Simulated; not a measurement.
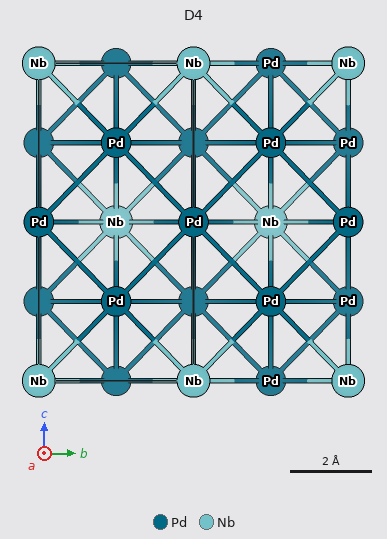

A crystal of NbPd₃ (set up in I4/mmm), relaxed (cell and atoms) with several dispersion corrections. The picture shows the result with D4. The picture is a ball-and-stick view of the conventional cell (2 times the calculation's cell), repeated 1 × 2 × 1 with one cell outlined, seen along the a axis. Lengths and directions refer to the drawn axes.

Computed with an electronic-structure code: PBEsol, built-in PAW. (plane-wave cutoff 420 eV; k-point mesh 10 × 10 × 10; occupations fermi-dirac; smearing width 0.05 eV; no spin polarisation; cell and atoms relaxed; force threshold 0.01 eV/Å)

```csv
dispersion correction,volume (Å³/atom),a (Å),c (Å)
D4,14.795,3.863,7.931
D3(BJ)-ATM,?,?,?
D3(BJ),14.499,3.837,7.877
none,14.968,3.878,7.964
```

### One row is withheld. What does the calculation give there?

With D3(BJ)-ATM the volume falls between D3(BJ) (14.499) and D4 (14.795). The calculation gives 14.617 Å³/atom (a = 3.848 Å, c = 7.899 Å). In order of volume: D3(BJ) < D3(BJ)-ATM < D4 < none; the spread is 3.2 %.

Whether another phase lies lower wasn't checked.

Time and hardware: 4 timed runs behind this (inputs of 4 atoms) took 8 to 11 s of wall time each, on 2 threads of AMD EPYC 9R45 (Zen 5). Of these: PBEsol cell relaxation, 8 s; PBEsol+D4 cell relaxation, 11 s. The times give a sense of scale, and aren't a controlled comparison. The hosts were shared, so the times are rough. The program was a development build.
